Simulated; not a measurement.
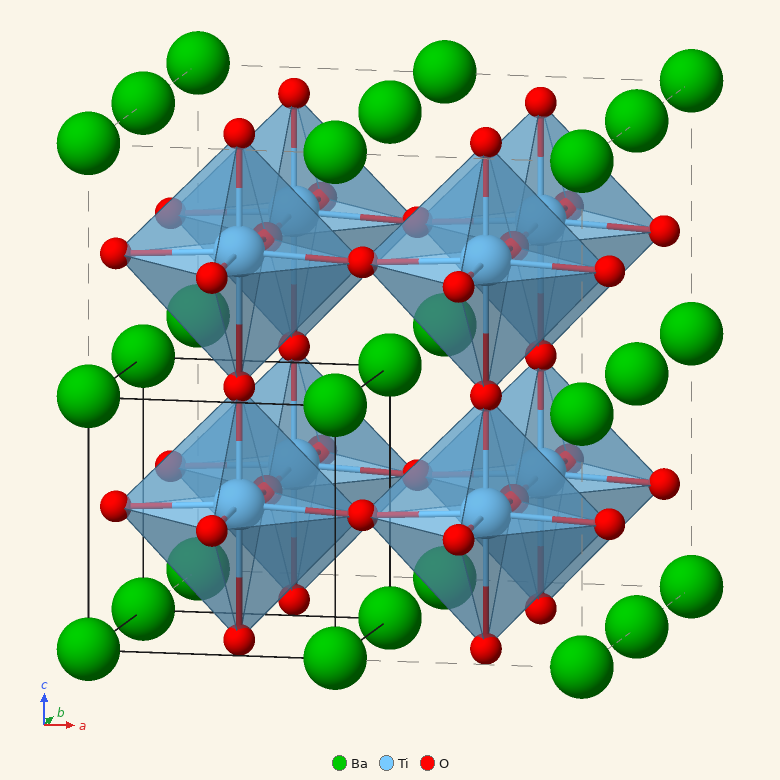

Polyhedra are drawn about Ti (bonds: O–Ti below 2.5 Å); other atoms are plain spheres.

System BaTiO₃ (space group P4mm, No. 99); source of the atomic positions: coordinates from a relaxation with DFT, PAW plane waves, pbe+U.

Sharing among the drawn polyhedra:

```tsv
site	polyhedron	corner-sharing neighbours	edge-sharing	face-sharing	bond (Å)
Ti	TiO6 octahedron	6	0	0	1.90–2.19
```

They form a three-dimensional framework of corner-sharing octahedra.

Cost: the run behind this (10 atoms in its input) took 3.6 min on 2 threads of Intel Xeon Platinum 8259CL (Skylake/Cascade Lake), with a peak memory of 0.8 GiB. The host was shared, and the program was a development build.
